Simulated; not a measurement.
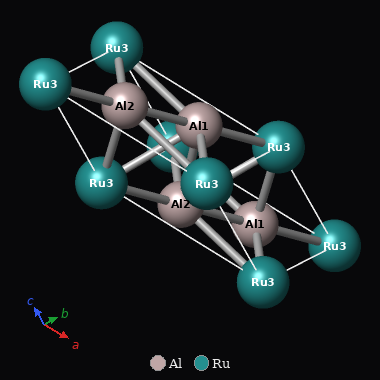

The system is Al2Ru (I4/mmm, No. 139; 3 atoms in the cell); the picture shows the reference structure. The energy is mapped over volume and a fixed ferromagnetic moment. Coordinates scanned: (1) volume per atom; (2) total spin moment of the cell, held fixed. Nothing is relaxed (shape and fractional coordinates fixed). The grid has 7 × 9 points. Points are written as (first, second). Energies are in meV/atom, from the lowest grid point. The moment is held fixed and parallel; antiferromagnetic orders weren't tried. All numbers below come from an electronic-structure code, DFT PBEsol, scalar-relativistic, plane waves, PAW. Settings: cutoff 420 eV, k-mesh 20×20×20, gaussian smearing 0.15 eV.

Its coordinates:

```yaml
crystal:
  lattice:
    - [-1.56064, 1.56064, 4.21104]
    - [1.56064, -1.56064, 4.21104]
    - [1.56064, 1.56064, -4.21104]
  atoms:
    - { symbol: Al, position: [0.65908, 0.65908, 0.00000] }
    - { symbol: Al, position: [0.34092, 0.34092, 0.00000] }
    - { symbol: Ru, position: [0.00000, 0.00000, 0.00000] }
```

Range: volume per atom from 10.26 to 17.09 Å³; total spin moment of the cell, held fixed from 0.000 to 1.500 μB.

**Predict the map.**

The lowest grid point is at (13.68 Å³, 0.000 μB). It lies on the edge of the map, which is a mirror line here (the non-magnetic state). The highest grid point, (10.26 Å³, 1.500 μB), lies 1321 meV/atom above the lowest.

| second ↓, first → | 10.26 | 11.40 | 12.54 | 13.68 | 14.81 | 15.95 | 17.09 |
| --- | --- | --- | --- | --- | --- | --- | --- |
| 1.500 | 1321 | 757 | 469 | 357 | 360 | 438 | 564 |
| 1.312 | 1215 | 665 | 388 | 287 | 299 | 384 | 517 |
| 1.125 | 1122 | 583 | 317 | 225 | 245 | 337 | 476 |
| 0.938 | 1040 | 512 | 255 | 170 | 197 | 296 | 440 |
| 0.750 | 969 | 449 | 199 | 121 | 155 | 259 | 408 |
| 0.562 | 907 | 394 | 150 | 78 | 117 | 226 | 379 |
| 0.375 | 858 | 349 | 110 | 42 | 84 | 197 | 354 |
| 0.188 | 823 | 315 | 79 | 14 | 59 | 175 | 334 |
| 0.000 | 807 | 299 | 63 | 0 | 47 | 164 | 325 |

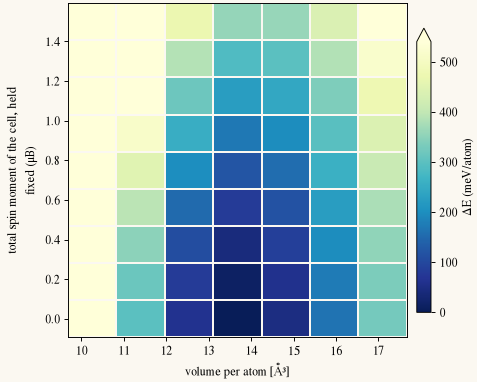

In the figure: one coloured cell a grid point, one colour for all values above the top of the scale.

The whole map (63 points run) took 15 min on 4 threads of Arm Neoverse V2, on a shared host.

PAW datasets: the set soft_1.
